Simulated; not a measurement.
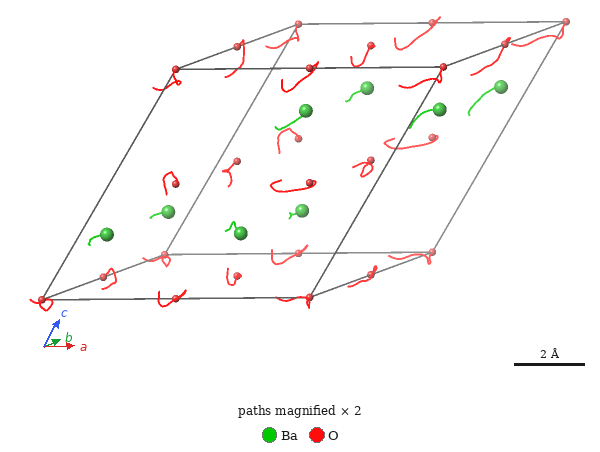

First-principles dynamics of a 16-atom cell of BaO (set up in P6_3/mmc), 104 fs long. Lines trace each atom's path, in the colour of its element; spheres stand at the starting positions. The excursions are magnified 2 times. Seen from a free direction in the reduced simulation cell.

Method: DFT PBE, scalar-relativistic, plane waves, PAW. Set-up: plane-wave cutoff 420 eV; k-point mesh 2 × 2 × 2; Fermi-Dirac smearing 0.0689 eV; volume 1.02 times that of the reference cell; Langevin thermostat and barostat (NPT); set temperature 800 K; time step 4 fs; friction 0.02 per fs; target pressure 10 GPa.

**Describe the motion.**

In the second half of the run the atoms are, in the root-mean-square, this far from where they began (common drift taken out): O 0.22 Å, Ba 0.15 Å. The run lasts only 104 fs, too short to tell vibration from diffusion. Over the second half the temperature averages 595 K (spread ±136 K). The potential energy still changes at the end, so equilibrium isn't shown. The potential energy in the second half lies on average 112 meV per atom above the first frame. The mean pressure there is 8.3 GPa. The volume ends −11.7 % from the start. The time step of 4 fs is long for the fastest vibrations here (lightest element oxygen).

The run took 85 s on 4 threads of Arm Neoverse V2, with other jobs on the host, peak memory 0.89 GiB.
